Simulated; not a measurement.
System: zincblende CdTe, space group F-43m (No. 216), 2 atoms in the primitive cell, relaxed with r2SCAN; cubic a = 6.560 Å. Starting point: HSE06, built-in PAW set, no spin polarisation, no spin-orbit coupling, 4×4×4 k mesh, 420 eV cutoff, fixed occupations. Many-body step: G0W0 with empty bands 386, screening cutoff 180 eV and frequency treatment contour deformation.

In HSE06 the smallest gap over these k points is 1.53 eV, with direct gaps of 1.53 eV at Γ, 3.38 eV at L and 5.23 eV at X.

Question: What does G0W0 give?

Answer: Over the k points that were corrected, the smallest gap goes from 1.53 eV in HSE06 (direct at Γ) to 1.76 eV in G0W0 (direct at Γ), a change of +0.23 eV (+15 %). Counted from the valence top, the lowest empty level moves by +0.23 eV at Γ, +0.27 eV at L and +0.16 eV at X; over the 5 points that were corrected the shifts run from +0.16 to +0.30 eV: a spread of 0.14 eV on a mean of 0.24 eV, so one scissor shift describes this level only roughly. Only two empty levels a point were corrected, so a higher one could drop under them. Down to 1.9 eV under the top, the filled levels keep their depth under the top to within 0.04 eV.

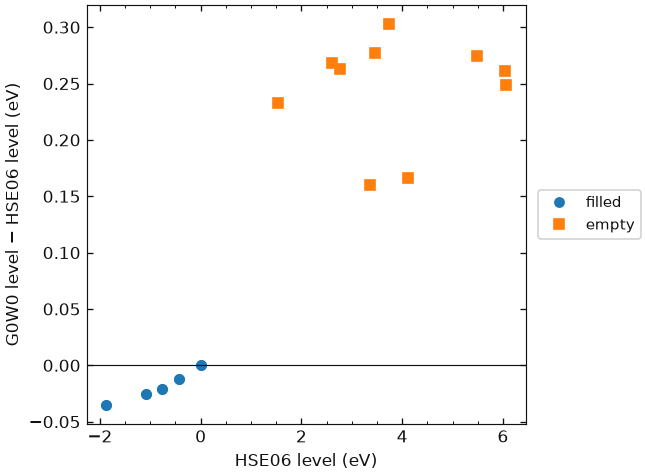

Change of each level from HSE06 to G0W0 against its HSE06 energy, both sets counted from their own valence top.

```
k point  HSE06 direct gap (eV)  G0W0 direct gap (eV)
      Γ                   1.53                  1.76
      L                   3.38                  3.67
      X                   5.23                  5.42
```

The filled d shell of Cd makes GW gaps converge slowly, so they lie under their value at the basis limit. Spin-orbit coupling is left out, which matters for Te. The k mesh is thin for GW. The PAW data sets were made with another functional. Bands, cutoffs and mesh are finite, so these values aren't at the basis limit.

The run behind this (2 atoms in its input) took 42 s of wall time on one NVIDIA H100 GPU, with 2 threads of AMD EPYC 7R13 (Zen 3). The host was shared, and the program was a development build.
